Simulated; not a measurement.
Al3Cu2 (space group P-3m1, No. 164). Coordinates: the end point of a relaxation with DFT PBE+D3(BJ), scalar-relativistic, plane waves, PAW.

```
Al Cu
1.0
     4.08143    0.00000    0.00000
    -2.04072    3.53463    0.00000
     0.00000    0.00000    4.97033
Al Cu
3 2
Direct
  0.00000 0.00000 0.00000
  0.33333 0.66667 0.35193
  0.66667 0.33333 0.64807
  0.33333 0.66667 0.84062
  0.66667 0.33333 0.15938
```

Describe the stacking along c, with columns A (0, 0), B (1/3, 2/3), C (2/3, 1/3) of the hexagonal mesh.

Al(A) – Cu(C) – Al(B) – Al(C) – Cu(B) (five layers in 4.97 Å).

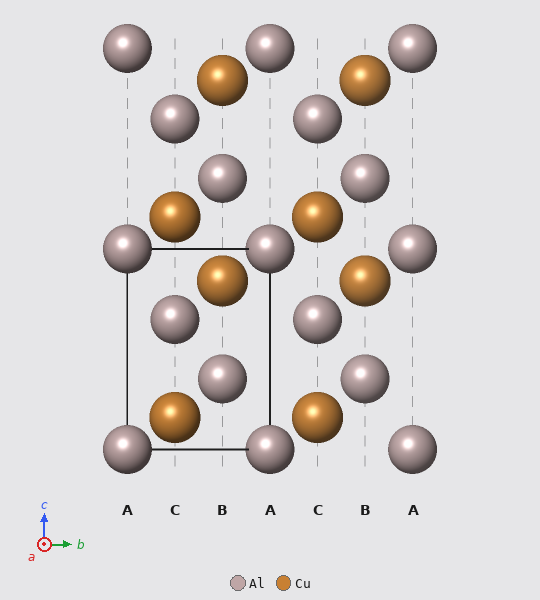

Projection along an edge of the hexagonal mesh, stacking direction c upwards. The dashed lines mark the three columns A (0, 0), B (1/3, 2/3) and C (2/3, 1/3). The sequence starts with the first layer at or above the cell's origin.

Cost: the PBE+D3(BJ) cell relaxation behind this (5 atoms in its input) took 65 s (wall time) on one thread (processor not recorded). The program was a development build.
